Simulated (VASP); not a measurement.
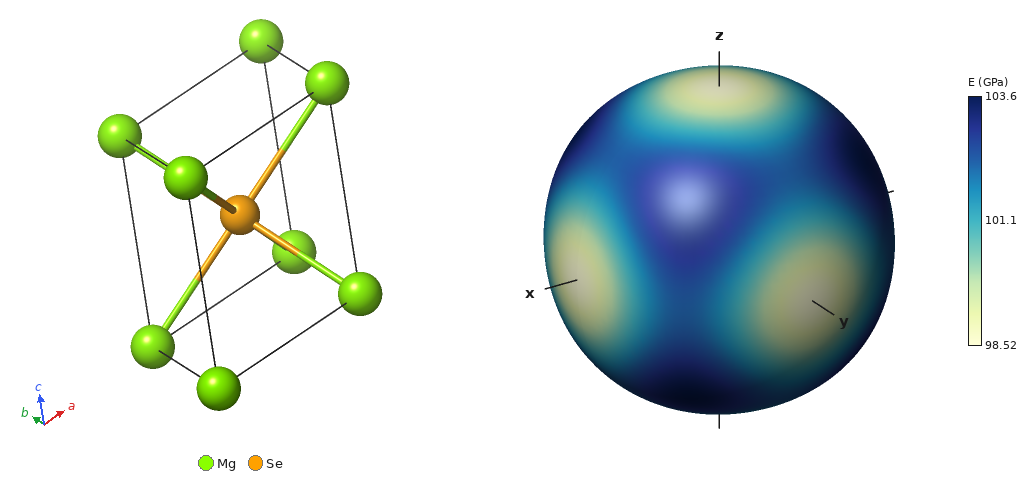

Figure. Young's modulus as a surface whose radius and colour give its value in each direction for MgSe, space group Fm-3m (No. 225). The cell is drawn beside the plot.

Over all directions E runs from 99 to 104 GPa, a ratio of 1.05, so the solid is nearly isotropic. E is 99 GPa along x, y and z alike, and 104 GPa along the body diagonal x + y + z. The Hill averages are K = 61 GPa and G = 42 GPa; K/G = 1.47.

Computed with VASP 6.6.1: plane-wave DFT, no spin polarisation; elastic constants in Voigt order on the axes of the given cell. Level: PBE.

```
       setting                                 value
        k mesh                                 7×7×7
   occupations                              Gaussian
smearing width                               0.01 eV
    potentials  VASP PAW PBE potentials, recommended
   wave cutoff                                600 eV
```

Structure:
```xyz
2
Lattice="0.0000 2.7545 2.7545 2.7545 0.0000 2.7545 2.7545 2.7545 0.0000" Properties=species:S:1:pos:R:3 pbc="T T T"
Mg    0.0000    0.0000    0.0000
Se    2.7545    2.7545    2.7545
```

Cost: the PBE elastic-constant run behind this (2 atoms in its input) took 3.8 min of wall time on one MPI rank of Intel Xeon Platinum 8488C (Sapphire Rapids). Launch command: `mpirun -np 1 vasp_std > vasp.out`. The host was shared with other jobs, which can slow a run.
